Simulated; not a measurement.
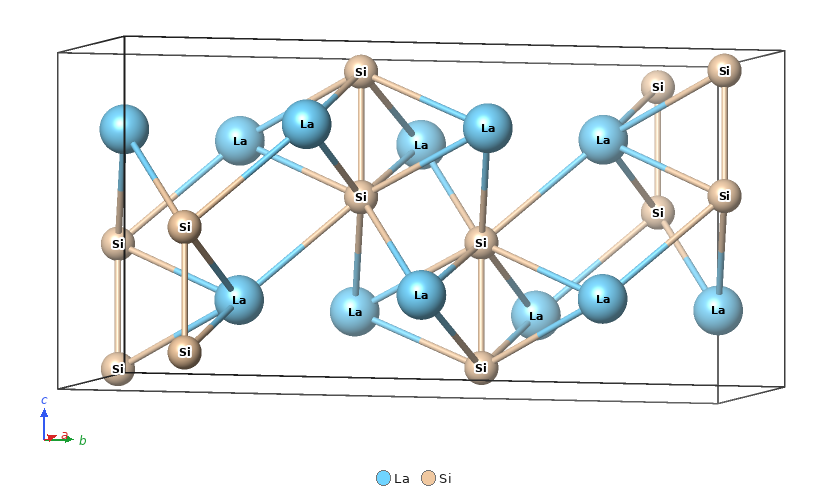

An orthographic ball-and-stick view of the structure, from a general direction. The outline marks the conventional unit cell. Cell: a = 4.640 Å, b = 13.615 Å, c = 6.670 Å, α = 90.00°, β = 90.00°, γ = 90.00°.

Formula: LaSi. The lattice is base-centred orthorhombic and the space group Cmcm (No. 63). Counting shared atoms by their share gives 8 La, 8 Si, or 16 atoms.

The model was built from a structure listed in the Materials Project. It was relaxed at fixed volume with the program, DFT r2SCAN, scalar-relativistic, plane waves, PAW.

Timing: the r2SCAN fixed-volume relaxation behind this (8 atoms in its input) took 25 s of wall time on 4 threads of AMD EPYC 9R45 (Zen 5), with a peak memory of 1.5 GiB. The host was shared, and the program was a development build.
